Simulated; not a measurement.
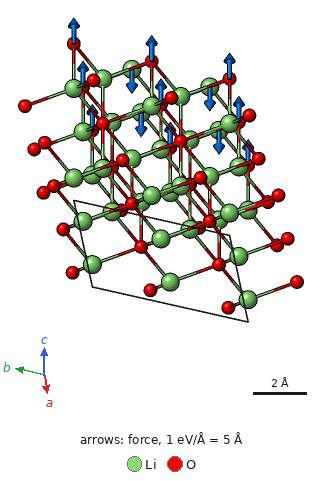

Starting geometry of a slab of composition Li2O (cut from the Fm-3m phase) with the computed forces as blue arrows. Style: ball-and-stick. Shown: the cell of the calculation, outlined in the plane, without the vacuum, from a free direction.

Case: clean slab, lower planes held. The slab is the (1 1 1) face of Li2O. 16 atoms are held fixed.

Computed with an electronic-structure code, DFT PBE, scalar-relativistic, plane waves, PAW. (plane-wave cutoff 420 eV; k-point mesh 3 × 3 × 1; occupations gaussian; smearing width 0.05 eV; no spin polarisation; dipole correction; atoms relaxed in a fixed cell; force threshold 0.03 eV/Å; at most 70 steps)

Q: Is this structure relaxed? If not, where do the atoms go?

A: It isn't relaxed: the largest force vector, on O atoms, is 0.24 eV/Å. The final displacements follow the starting forces only in part (cosine between the two patterns 0.81). The largest moves, 0.041 Å, are those of Li atoms. Largest moves by element: Li 0.041 Å, O 0.008 Å. The cell doesn't change. Near-neighbour distances that change, for instance: Li–Li 2.313 → 2.290 Å, Li–O 2.003 → 1.987 Å, Li–O 2.003 → 2.011 Å. The energy falls by 22.0 meV per cell of the calculation in 2 geometry steps. Largest force component left free by the constraints: 0.24 eV/Å at the start, 0.013 eV/Å at the end.

Cost: a run of the PBE relaxation behind this (36 atoms in its input) took 22 s of wall time on 4 threads of Arm Neoverse V2, with a peak memory of 1.4 GiB. The command was `dft run input.yaml --threads 4 --pin off --max-ram 10240MiB --backend cpu --events-out ev --progress --plain --runs-dir out`. The host was shared, and the program was a development build.
